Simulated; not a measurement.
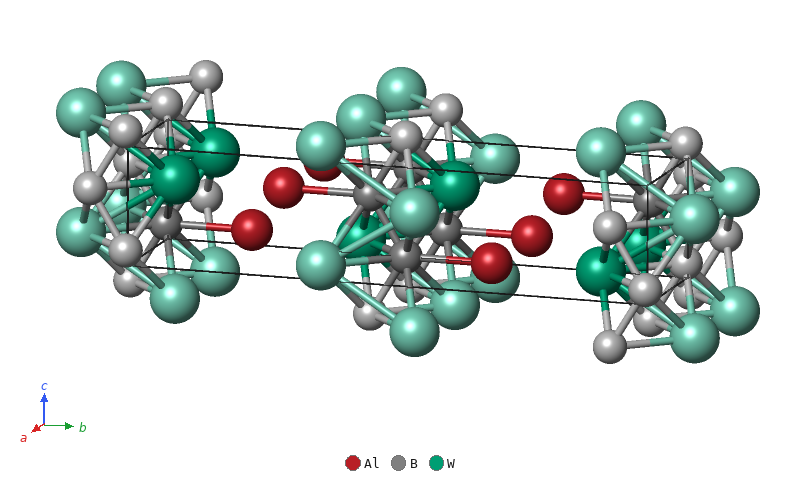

A ball-and-stick rendering, viewed slightly off an axis. The wireframe shows the conventional unit cell. Atoms outside the box are added where they are bonded to one inside, in fainter colours.

AlBW, space group Cmcm (No. 63), a = 3.220 Å, b = 13.995 Å, c = 3.122 Å, α = 90.00°, β = 90.00°, γ = 90.00°. The initial geometry was a structure as deposited in the Crystallography Open Database. Earlier steps of the study may have refined or changed the cell and positions. It was run through an electronic-structure code as a DFT input.

This one geometry was computed with an electronic-structure code (DFT, plane waves, PAW) at three levels of theory: PBE, PBEsol and r2SCAN.

Q: Which level gives the highest pressure at this volume, and what does that say about its equilibrium volume?

A: Highest: PBE (0.0 GPa), which points to the largest equilibrium volume. Lowest, with the smallest volume: PBEsol (-5.1 GPa). Levels within 0.5 GPa of each other can't be told apart.

Q: How does the band gap change with the level of theory?

A: All levels give a metal.

Q: Collect the results in a table.

A:
| level | cutoff (eV) | k-mesh of the run's cell | gap (eV) | pressure (GPa) |
| --- | --- | --- | --- | --- |
| PBE | 420 | 12×12×12 | metal | 0.0 |
| PBEsol | 420 | 12×12×12 | metal | -5.1 |
| r2SCAN | 500 | 12×12×12 | metal | -4.0 |

Gaps are taken on the k-mesh, the band path or extra points of each run.

Wall-clock times with 6 atoms in the input: PBE single point, 4.1 min; PBEsol single point, 4.1 min; r2SCAN single point, 6.3 min. They ran on one thread of AMD EPYC 7R43 (Zen 3). Launch command: `dft run input.yaml --threads 1 --pin off --max-ram 2560MiB --backend cpu --events-out ev --progress --plain --runs-dir out`. The times give a sense of scale, and aren't a controlled comparison. The hosts were shared with other jobs. The program was a development build.
